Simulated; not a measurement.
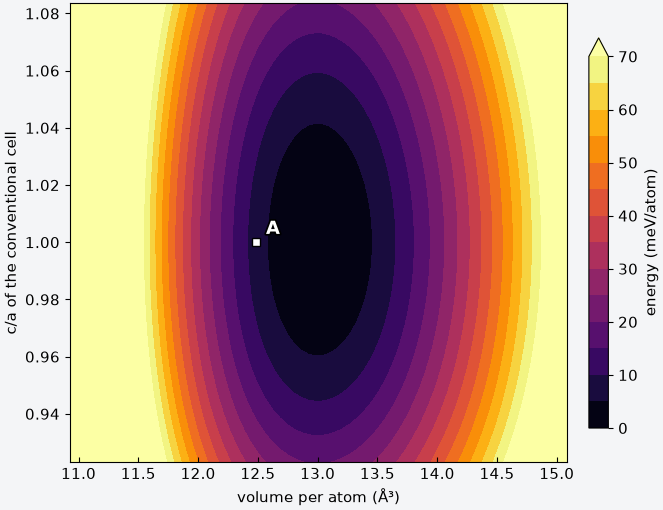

CdF2 (Fm-3m, No. 225; 3 atoms in the cell). The energy is mapped over volume and the cell's shape. First axis: volume per atom. Second axis: c/a of the conventional cell. Nothing is relaxed (symmetry fixes all fractional coordinates). Grid: 9 × 9 points. Points are written as (first, second). Energies: meV/atom, counted from the lowest grid point. Computed with DFT PBEsol, scalar-relativistic, plane waves, PAW. Settings: cutoff 520 eV, k-mesh 8×8×8, gaussian smearing 0.05 eV, no spin polarisation.

Drawn: filled contours, one colour for all values above the top of the scale, the point A. Between grid points the surface is interpolated.

### Which way does the force act at A, and how strong is it?

A, at (12.49 Å³, 1.000), is not a stationary point. The computed force is 30 meV/atom for each Å³ towards larger values of volume per atom and nearly zero along c/a of the conventional cell.

The run behind this (3 atoms in its input) needed 4.2 min on one thread of Arm Neoverse V1. Command: `dft run input.yaml --threads 1 --pin off --max-ram 2048MiB --backend cpu --events-out ev --progress --plain --runs-dir out`. The host was shared, so the time is rough. The program was a development build.
